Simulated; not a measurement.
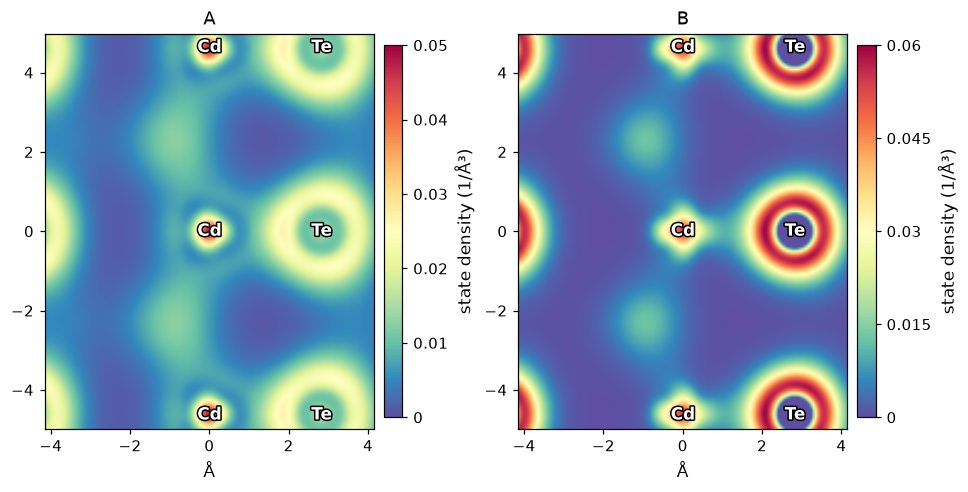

CdTe: densities of the states in two energy windows, on the (11̄0) plane of the conventional cell.

Space group P6_3mc. Spin-orbit coupling, left out here, splits and shifts the levels of such heavy elements, by tenths of an eV up to several eV. This isn't the usual form at ambient conditions. The cell comes from a database of computed structures, not from a measurement.

The calculation used DFT PBE, scalar-relativistic, plane waves, PAW.

The plotted fields are those of the smooth pseudo-waves, so they aren't physical inside the PAW spheres.

**Match the panels to the energy ranges (zero at the valence-band maximum): −11.0 to −10.5 eV and −4.3 to 0.0 eV.**

Panel A: −4.3 to 0.0 eV, the whole upper valence band, mainly Te 5p (85 %) and Cd 5s (10 %).
Panel B: −11.0 to −10.5 eV, a separate group of bands, mainly Te 5s (80 %) and Cd 4d (10 %).
The characters are Löwdin shares on a minimal set of atomic orbitals.

The run took 22 s on 2 threads of Arm Neoverse N1, on a shared host, peak memory 0.51 GiB.
